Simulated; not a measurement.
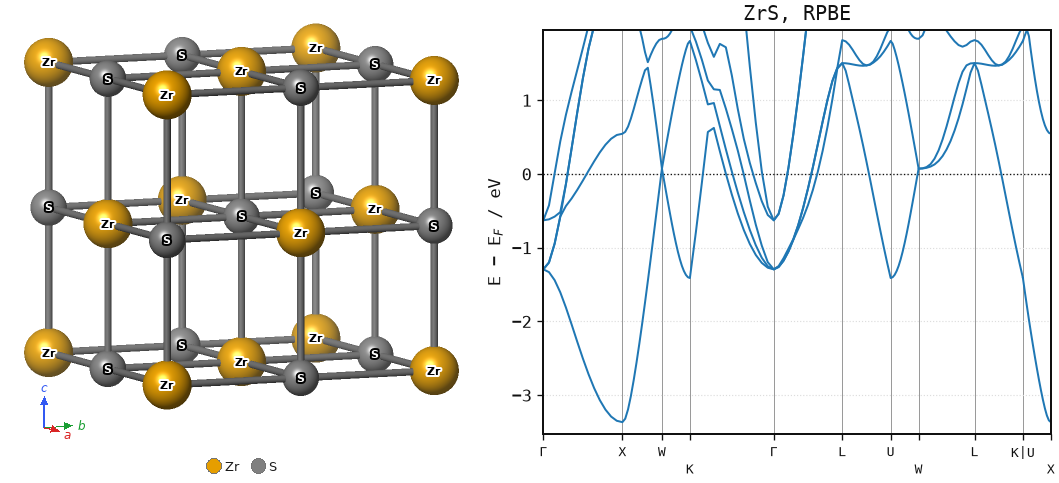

Band structure, beside the structure. Energies are counted from the Fermi level.

Calculation on rocksalt ZrS, space group Fm-3m (No. 225), 2 atoms in the primitive cell; cubic a = 5.250 Å.

RPBE, built-in PAW, no spin polarisation, no spin-orbit coupling, 9×9×9 k mesh, 420 eV cutoff, Fermi-Dirac smearing of 0.05 eV.

Is there a gap at the Fermi level?

A metal: 5 bands cross the Fermi level along this path.

The PAW data sets were made with another functional.

The RPBE band structure behind this (2 atoms in its input) took 1.6 s (wall time) on 2 threads of Arm Neoverse V1, with a peak memory of 0.32 GiB. The host was shared with other jobs. The program was a development build.
